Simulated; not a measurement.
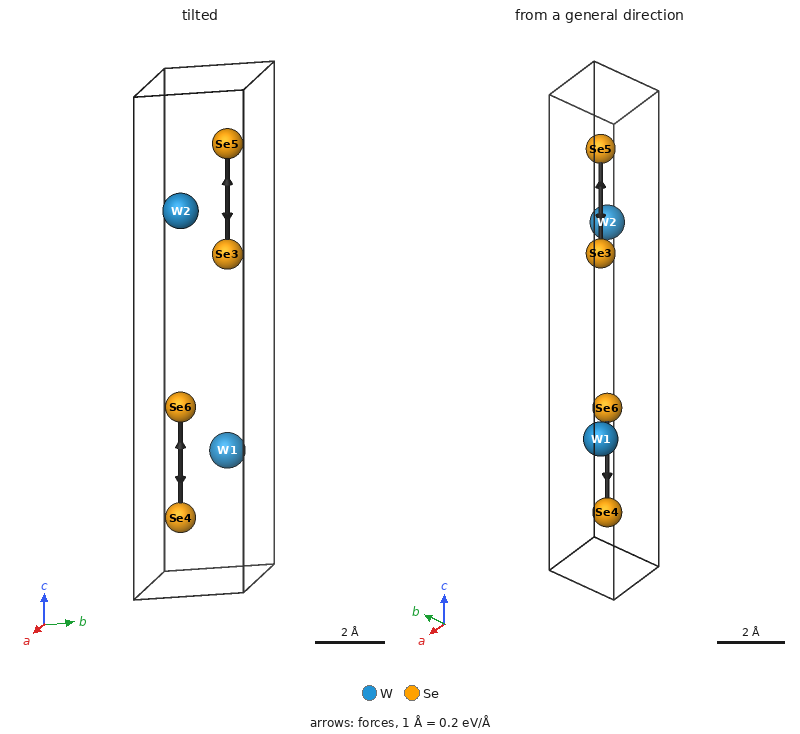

Drawn in the spheres-only manner and seen slightly off an axis and from a general direction. The box is the simulation cell; atoms on or close to its faces, edges and corners are drawn wherever they repeat. The arrows are the computed forces on the atoms.

System: WSe₂. Method used: DFT PBEsol, scalar-relativistic, plane waves, PAW. It ran with E_cut = 420 eV, a 10×10×2 k-point mesh, Gaussian smearing of 0.05 eV, collinear spins.

Question: Do the forces show a relaxed structure?

Answer: No. The atoms still feel forces of up to about 0.4 eV/Å, far above a usual threshold of 0.01 to 0.03 eV/Å.

Question: Which atom feels the largest force?

Answer: All Se atoms, about 0.4 eV/Å.

The structure comes from a structure as deposited in the Crystallography Open Database. Earlier steps of the study, as a rule a relaxation of our own, may have changed the cell and positions, so they can lie some per cent off the listed ones. A calculation with the program used it as input.

The PBEsol single point behind this (6 atoms in its input) took 6.1 s (wall time) on 4 threads of Arm Neoverse V2, with a peak memory of 0.7 GiB. The command was `dft run input.yaml --threads 4 --pin off --max-ram 7168MiB --backend cpu --events-out ev --progress --plain --runs-dir out`. The host was shared, and the program was a development build.
